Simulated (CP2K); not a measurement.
Single-point calculation, with input and output: BN

The run: single-point calculation of BN (Fmm2, 2 atoms in the cell). Method and program: with the settings of its input (CP2K 2026.2).

The structure derives from a Materials Project entry. The geometry comes from this level: r2scan-rvv10. It belongs to a series of runs on one base structure; here: EPS_SCF = 1e-9.

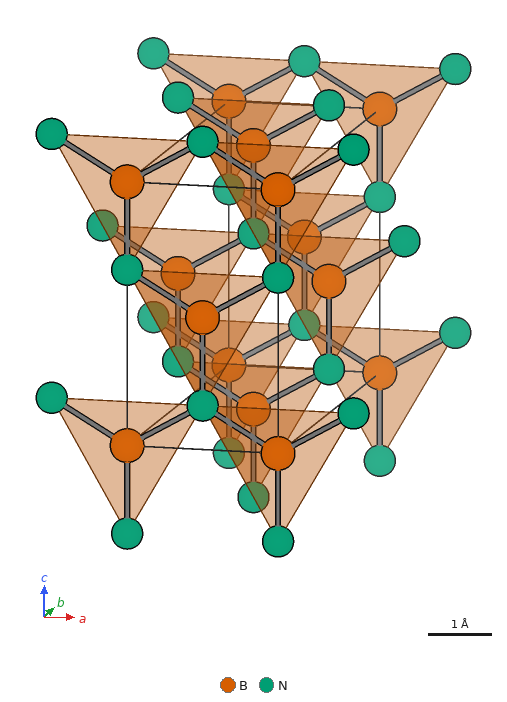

Fig. 1: The input geometry (polyhedral view of the cell 4 times as large as that of the calculation, set on its symmetry axes, seen slightly off an axis; polyhedra are completed across the faces of the cell).

Input:
```
&GLOBAL
 PROJECT run
 RUN_TYPE ENERGY_FORCE
 PRINT_LEVEL LOW
&END GLOBAL
&FORCE_EVAL
 METHOD QS
 STRESS_TENSOR ANALYTICAL
 &DFT
  BASIS_SET_FILE_NAME BASIS_MOLOPT
  POTENTIAL_FILE_NAME GTH_POTENTIALS
  &QS
   EXTRAPOLATION USE_GUESS
  &END QS
  &MGRID
   CUTOFF 500
   REL_CUTOFF 50
  &END MGRID
  &XC
   &XC_FUNCTIONAL PBE
   &END XC_FUNCTIONAL
  &END XC
  &KPOINTS
   SCHEME MONKHORST-PACK 5 5 5
   SYMMETRY F
   FULL_GRID F
  &END KPOINTS
  &SCF
   ADDED_MOS 8
   EPS_SCF 1e-9
   MAX_SCF 80
   &DIAGONALIZATION
   &END DIAGONALIZATION
   &MIXING
    METHOD BROYDEN_MIXING
    ALPHA 0.3
   &END MIXING
   &SMEAR
    METHOD FERMI_DIRAC
    ELECTRONIC_TEMPERATURE [K] 232
   &END SMEAR
   &PRINT
    &ITERATION_INFO
    &END ITERATION_INFO
   &END PRINT
  &END SCF
  &PRINT
   &BAND_STRUCTURE
    FILE_NAME bands.bs
    ADDED_MOS 6
    &KPOINT_SET
     UNITS B_VECTOR
     SPECIAL_POINT 0.00000000 0.00000000 0.00000000
     NPOINTS 0
    &END KPOINT_SET
    &KPOINT_SET
     UNITS B_VECTOR
     SPECIAL_POINT 0.50000000 0.00000000 0.50000000
     NPOINTS 0
    &END KPOINT_SET
    &KPOINT_SET
     UNITS B_VECTOR
     SPECIAL_POINT 1.00000000 0.50000000 0.50000000
     NPOINTS 0
    &END KPOINT_SET
    &KPOINT_SET
     UNITS B_VECTOR
     SPECIAL_POINT 0.50000000 0.50000000 0.00000000
     NPOINTS 0
    &END KPOINT_SET
    &KPOINT_SET
     UNITS B_VECTOR
     SPECIAL_POINT 0.00000000 0.36968026 0.36968026
     NPOINTS 0
    &END KPOINT_SET
    &KPOINT_SET
     UNITS B_VECTOR
     SPECIAL_POINT 1.00000000 0.63031974 0.63031974
     NPOINTS 0
    &END KPOINT_SET
    &KPOINT_SET
     UNITS B_VECTOR
     SPECIAL_POINT 0.50000000 0.29751802 0.79751802
     NPOINTS 0
    &END KPOINT_SET
    &KPOINT_SET
     UNITS B_VECTOR
     SPECIAL_POINT 0.50000000 0.70248198 0.20248198
     NPOINTS 0
    &END KPOINT_SET
    &KPOINT_SET
     UNITS B_VECTOR
     SPECIAL_POINT 0.50000000 0.50000000 0.50000000
     NPOINTS 0
    &END KPOINT_SET
    &KPOINT_SET
     UNITS B_VECTOR
     SPECIAL_POINT 0.50000000 0.36458300 -0.13541700
     NPOINTS 0
    &END KPOINT_SET
    &KPOINT_SET
     UNITS B_VECTOR
     SPECIAL_POINT 0.00000000 0.33271223 0.33271223
     NPOINTS 0
    &END KPOINT_SET
   &END BAND_STRUCTURE
  &END PRINT
 &END DFT
 &SUBSYS
  &CELL
   A 3.93988208 0.00000000 0.00000000
   B 1.18779287 2.19859247 0.00000000
   C 2.75208921 -0.77504816 2.05745211
  &END CELL
  &COORD
   SCALED
   B 0.00011384 0.00011384 0.99988616
   N 0.66658615 0.66658615 0.33341385
  &END COORD
  &KIND B
   BASIS_SET SZV-MOLOPT-SR-GTH
   POTENTIAL GTH-PBE
  &END KIND
  &KIND N
   BASIS_SET SZV-MOLOPT-SR-GTH
   POTENTIAL GTH-PBE
  &END KIND
 &END SUBSYS
 &PRINT
  &STRESS_TENSOR
  &END STRESS_TENSOR
  &FORCES
  &END FORCES
 &END PRINT
&END FORCE_EVAL
```

Run on 2 threads of AMD EPYC (Zen 5), 32 GiB of memory available, shared host.

Run as:
```bash
cp2k.psmp -i run.inp
```

What the program printed:
```
l7nne2

 CP2K| version string:                                       CP2K version 2026.2
 CP2K|            td4 dftd4_v4_2 s_dftd3 mctc-lib tblite sirius libvori libbqb l
 CP2K|            libvdwxc hdf5 trexio greenx
 CP2K| Input file name                                                   run.inp

 GLOBAL| Force Environment number                                              1
 GLOBAL| Cholesky decomposition library                                ScaLAPACK
 GLOBAL| Direct generalized diagonalization requested                          F
 GLOBAL| Matrix multiplication library                                 ScaLAPACK

 GENERATE|  Preliminary Number of Bonds generated:                             0
 GENERATE|  Achieved consistency in connectivity generation.

 *******************************************************************************
 *******************************************************************************
 **                                                                           **
 **     #####                         ##              ##                      **
 **    ##   ##            ##          ##              ##                      **
 **   ##     ##                       ##            ######                    **
 **   ##     ##  ##   ##  ##   #####  ##  ##   ####   ##    #####    #####    **
 **   ##     ##  ##   ##  ##  ##      ## ##   ##      ##   ##   ##  ##   ##   **
 **   ##  ## ##  ##   ##  ##  ##      ####     ###    ##   ######   ######    **
 **    ##  ###   ##   ##  ##  ##      ## ##      ##   ##   ##       ##        **
 **     #######   #####   ##   #####  ##  ##  ####    ##    #####   ##        **
 **           ##                                                    ##        **
 **                                                                           **
 **                                                ... make the atoms dance   **
 **                                                                           **
 **                      J. Chem. Phys. 152, 194103 (2020)                    **
 **                                                                           **
 *******************************************************************************

 *** available. The full set of unoccupied MOs will be used. Use           ***
 *** 'ADDED_MOS -1' to always use all available MOs and to get rid of this ***
 *** warning.                                                              ***

 TOTAL NUMBERS AND MAXIMUM NUMBERS

  Total number of            - Atomic kinds:                                   2
                             - Atoms:                                          2
                             - Shell sets:                                     2
                             - Shells:                                         4
                             - Primitive Cartesian functions:                  9
                             - Cartesian basis functions:                      8
                             - Spherical basis functions:                      8

  Maximum angular momentum of- Orbital basis functions:                        1
                             - Local part of the GTH pseudopotential:          2
                             - Non-local part of the GTH pseudopotential:      0

 SCF PARAMETERS         Density guess:                                    ATOMIC
                        --------------------------------------------------------
                        max_scf:                                              80
                        max_scf_history:                                       0
                        max_diis:                                              4
                        --------------------------------------------------------
                        eps_scf:                                        1.00E-09
                        eps_scf_history:                                0.00E+00
                        eps_diis:                                       1.00E-01
                        eps_eigval:                                     1.00E-05
                        --------------------------------------------------------
                        level_shift [a.u.]:                             0.000000
                        added MOs                                         4    0
                        --------------------------------------------------------
                        Mixing method:                            BROYDEN_MIXING
                                                charge density mixing in g-space
                        --------------------------------------------------------
                        Smear method:                                FERMI_DIRAC
                        Electronic temperature [K]:                        232.0
                        Electronic temperature [a.u.]:                  7.35E-04
                        Accuracy threshold:                             1.00E-10
                        --------------------------------------------------------
                        No outer SCF

 Extrapolation method: initial_guess

 Number of electrons:                                                          8
 Number of occupied orbitals:                                                  4
 Number of molecular orbitals:                                                 8

 Number of orbital functions:                                                  8
 Number of independent orbital functions:                                      8

 SCF WAVEFUNCTION OPTIMIZATION

  ------------------------------------------------------------------------------
     1 NoMix/Diag. 0.30E+00    0.2     1.61934084       -12.7488605052 -1.27E+01
     2 Broy./Diag. 0.30E+00    0.3     0.07306339       -12.4636928727  2.85E-01
     3 Broy./Diag. 0.30E+00    0.3     0.04123406       -12.7292718397 -2.66E-01
     4 Broy./Diag. 0.30E+00    0.3     0.00557015       -12.8211352572 -9.19E-02
     5 Broy./Diag. 0.30E+00    0.3     0.00233731       -12.8124454316  8.69E-03
     6 Broy./Diag. 0.30E+00    0.3     0.00009353       -12.8202962588 -7.85E-03
     7 Broy./Diag. 0.30E+00    0.3     0.00002502       -12.8207080421 -4.12E-04
     8 Broy./Diag. 0.30E+00    0.3     0.00000508       -12.8206698243  3.82E-05
     9 Broy./Diag. 0.30E+00    0.3     0.00000104       -12.8206766166 -6.79E-06
    10 Broy./Diag. 0.30E+00    0.3     0.00000005       -12.8206744448  2.17E-06
    11 Broy./Diag. 0.30E+00    0.3     0.00000004       -12.8206735335  9.11E-07
    12 Broy./Diag. 0.30E+00    0.3     0.00000002       -12.8206733912  1.42E-07
    13 Broy./Diag. 0.30E+00    0.3     5.9848E-09       -12.8206733351  5.62E-08
    14 Broy./Diag. 0.30E+00    0.3     2.6366E-09       -12.8206732649  7.02E-08
    15 Broy./Diag. 0.30E+00    0.3     8.6911E-10       -12.8206732630  1.88E-09

  *** SCF run converged in    15 steps ***

  Electronic density on regular grids:         -7.9999999976        0.0000000024
  Core density on regular grids:                7.9999999992       -0.0000000008
  Total charge density on r-space grids:        0.0000000016
  Total charge density g-space grids:           0.0000000016

  Overlap energy of the core charge distribution:               0.00000116408314
  Self energy of the core charge distribution:                -30.91005782344042
  Core Hamiltonian energy:                                      9.70091956224194
  Hartree energy:                                              12.07853908664131
  Exchange-correlation energy:                                 -3.69007525256133
  Electronic entropic energy:                                  -0.00000000000000
  Fermi energy:                                                 0.26241567983949

  Total energy:                                               -12.82067326303535
  Total energy (extrapolated to T->0):                        -12.82067326303535

 KPOINTS| Band Structure Calculation
 KPOINTS| Number of k-point sets                                              11
 KPOINTS| Number of added MOs/bands                                            6
 KPOINTS| Number of k-points in set    1                                       1
 KPOINTS| In units of b-vector [2pi/Bohr]
 KPOINTS| Special point     1 not specifi     0.000000     0.000000     0.000000
 KPOINTS| Time for k-point line                                            0.002
 KPOINTS| Number of k-points in set    2                                       1
 KPOINTS| In units of b-vector [2pi/Bohr]
 KPOINTS| Special point     1 not specifi     0.500000     0.000000     0.500000
 KPOINTS| Time for k-point line                                            0.002
 KPOINTS| Number of k-points in set    3                                       1
 KPOINTS| In units of b-vector [2pi/Bohr]
 KPOINTS| Special point     1 not specifi     1.000000     0.500000     0.500000
 KPOINTS| Time for k-point line                                            0.001
 KPOINTS| Number of k-points in set    4                                       1
 KPOINTS| In units of b-vector [2pi/Bohr]
 KPOINTS| Special point     1 not specifi     0.500000     0.500000     0.000000
 KPOINTS| Time for k-point line                                            0.001
 KPOINTS| Number of k-points in set    5                                       1
 KPOINTS| In units of b-vector [2pi/Bohr]
 KPOINTS| Special point     1 not specifi     0.000000     0.369680     0.369680
 KPOINTS| Time for k-point line                                            0.001
 KPOINTS| Number of k-points in set    6                                       1
 KPOINTS| In units of b-vector [2pi/Bohr]
 KPOINTS| Special point     1 not specifi     1.000000     0.630320     0.630320
 KPOINTS| Time for k-point line                                            0.001
 KPOINTS| Number of k-points in set    7                                       1
 KPOINTS| In units of b-vector [2pi/Bohr]
 KPOINTS| Special point     1 not specifi     0.500000     0.297518     0.797518
 KPOINTS| Time for k-point line                                            0.001
 KPOINTS| Number of k-points in set    8                                       1
 KPOINTS| In units of b-vector [2pi/Bohr]
 KPOINTS| Special point     1 not specifi     0.500000     0.702482     0.202482
 KPOINTS| Time for k-point line                                            0.001
 KPOINTS| Number of k-points in set    9                                       1
 KPOINTS| In units of b-vector [2pi/Bohr]
 KPOINTS| Special point     1 not specifi     0.500000     0.500000     0.500000
 KPOINTS| Time for k-point line                                            0.001
 KPOINTS| Number of k-points in set   10                                       1
 KPOINTS| In units of b-vector [2pi/Bohr]
 KPOINTS| Special point     1 not specifi     0.500000     0.364583    -0.135417
 KPOINTS| Time for k-point line                                            0.001
 KPOINTS| Number of k-points in set   11                                       1
 KPOINTS| In units of b-vector [2pi/Bohr]
 KPOINTS| Special point     1 not specifi     0.000000     0.332712     0.332712
 KPOINTS| Time for k-point line                                            0.001

 ENERGY| Total FORCE_EVAL ( QS ) energy [hartree]            -12.820673266354570

 FORCES| Atomic forces [hartree/bohr]
 FORCES|   Atom     x               y               z               |f|
 FORCES|      1 -2.97991288E-05 -3.88420900E-05  2.66640558E-05   5.57464609E-05
 FORCES|      2  5.68695164E-06  7.92759456E-06 -5.84752095E-06   1.13746066E-05
 FORCES| Sum    -2.41121772E-05 -3.09144954E-05  2.08165348E-05
 FORCES| Total atomic force                                       4.43895397E-05

 STRESS| Analytical stress tensor [bar]
 STRESS|                        x                   y                   z
 STRESS|      x        1.09900178073E+05   9.35169412612E+04  -6.47259419755E+04
 STRESS|      y        9.35169412612E+04   2.31348319673E+05   3.33262936630E+04
 STRESS|      z       -6.47259419755E+04   3.33262936630E+04   2.56448594163E+05
 STRESS| 1/3 Trace                                             1.99232363970E+05
 STRESS| Determinant                                           2.78278444439E+15

 STRESS| Eigenvectors and eigenvalues of the analytical stress tensor [bar]
 STRESS|                        1                   2                   3
 STRESS| Eigenvalues   3.51789891748E+04   2.79509507619E+05   2.83008595115E+05
 STRESS|      x           0.835761757454      0.001004216666      0.549091318749
 STRESS|      y          -0.451506408828      0.570342062832      0.686186486425
 STRESS|      z           0.312480795513      0.821406673283     -0.477123495043
```

Summary:

| quantity | value |
| --- | --- |
| outcome | converged |
| space group (tolerance 0.01 Å) | Fmm2 (42) |
| electrons treated | 8 |
| free energy | −348.8683 eV |
| band gap | 4.08 eV |
| pressure | 19.92 GPa |
| largest force (length of the vector) | 0.003 eV/Å |
| wall time | 5.7 s (CPU time 10 s) |
| peak memory | 0.25 GiB |

Settings chosen away from the usual ones: EPS_SCF = 1e-9.
